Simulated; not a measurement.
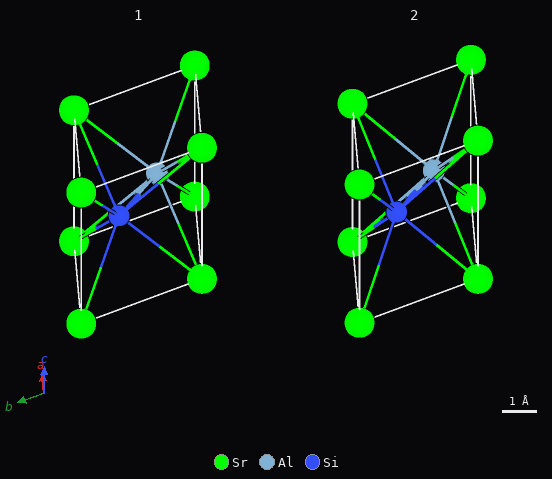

Two geometries of solid SrAlSi (a generated structure, set up in P-6m2), drawn at one scale. One is the start of a relaxation, the other its converged end. A ball-and-stick model of the cell of the calculation, seen from a free direction.

Computed with DFT PBE, scalar-relativistic, plane waves, PAW. (plane-wave cutoff 420 eV; k-point mesh 12 × 12 × 8; occupations gaussian; smearing width 0.1 eV; no spin polarisation; cell and atoms relaxed; force threshold 0.01 eV/Å; at most 60 steps)

> Which geometry has the lower energy?

Structure 1 is the relaxed one. Case: Ba → Sr on all its sites, cell and atoms relaxed. After 3 accepted moves (4 points after the start) the energy has fallen by 20.2 meV per atom. All forces vanish by symmetry, so only the cell relaxes. The pressure goes from 0.74 to −0.02 GPa. At 1 point the geometry stayed and the basis and grid were re-selected for the new cell (energy shift of less than 0.05 meV per atom at most each time). The atoms keep their places relative to the cell (all moves are under 0.005 Å). The volume changes by −1.4 %, with a = b 4.186 → 4.268 Å (+2.0 %), c 5.008 → 4.747 Å (−5.2 %). Some distances before and after: Si–Sr 3.480 → 3.421 Å, Al–Sr 3.480 → 3.421 Å, Al–Si 2.417 → 2.464 Å. The space group stays P-6m2 (No. 187). The run took roughly 40 core-seconds on a shared host.
